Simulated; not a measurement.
A periodic structure is given below.

```cif
data_structure
_symmetry_space_group_name_H-M 'P 1'
_symmetry_Int_Tables_number 1
_cell_length_a 2.7978
_cell_length_b 2.7978
_cell_length_c 9.0567
_cell_angle_alpha 90.000
_cell_angle_beta 90.000
_cell_angle_gamma 120.000
_cell_volume 61.39
loop_
_atom_site_label
_atom_site_type_symbol
_atom_site_fract_x
_atom_site_fract_y
_atom_site_fract_z
_atom_site_occupancy
Al1 Al 0.00000 0.00000 0.14999 1
Al2 Al 0.00000 0.00000 0.85001 1
O1 O 0.33333 0.66667 0.22232 1
O2 O 0.66667 0.33333 0.00000 1
O3 O 0.33333 0.66667 0.77768 1
```

Say what kind of structure these coordinates give.

Answer. The formula is Al2O3. Space group P-6m2 (No. 187), lattice primitive hexagonal. Content of the cell: 2 Al, 3 O (Z = 1). Al bonds to six O in a distorted octahedral arrangement at 1.74 to 2.11 Å. O takes two kinds of site: 2h with three Al in a trigonal pyramidal arrangement at 1.74 Å; 1e with six Al in a trigonal prismatic arrangement at 2.11 Å. The contacts within bonding distance build Al2O3 layers parallel to (001).

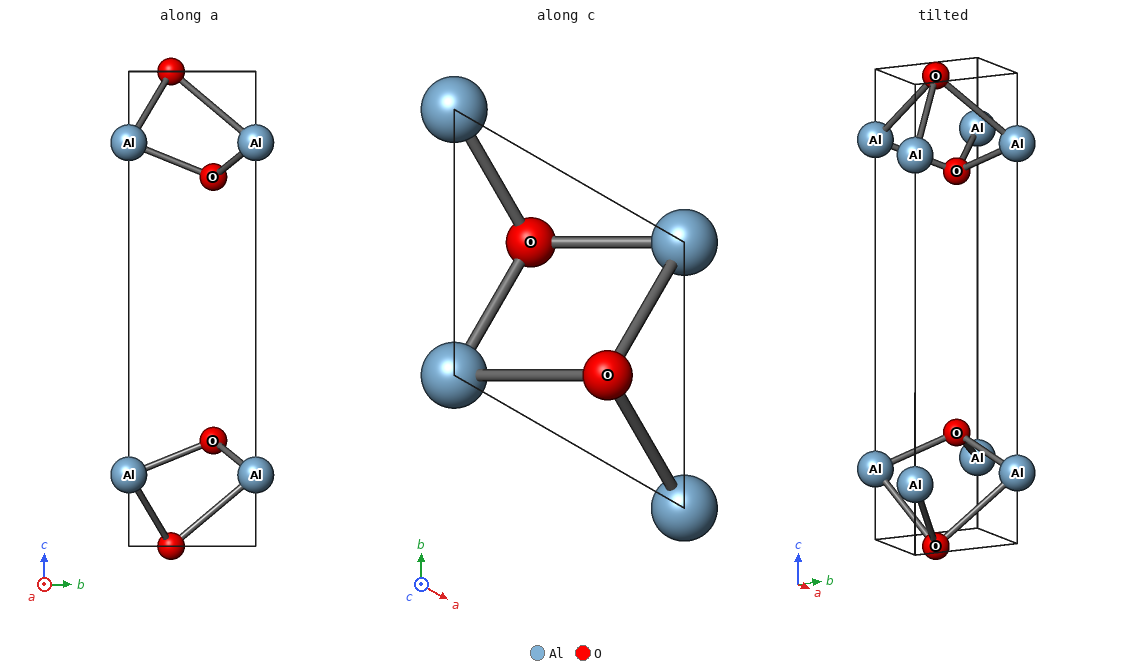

Ball-and-stick representation of a periodic structure, projected along the a axis, along the c axis and slightly off an axis. The edges of the conventional unit cell are marked. Colours: aluminium light blue, oxygen red.

Starting structure: a structure listed in the Materials Project. The cell was then strained or its atoms displaced on purpose. It went into a calculation with the program.

At this level of theory the cell isn't at rest (compressed, at 12 GPa and forces up to 1.1 eV/Å), so its distances can differ from those at equilibrium, the more so the softer the solid.
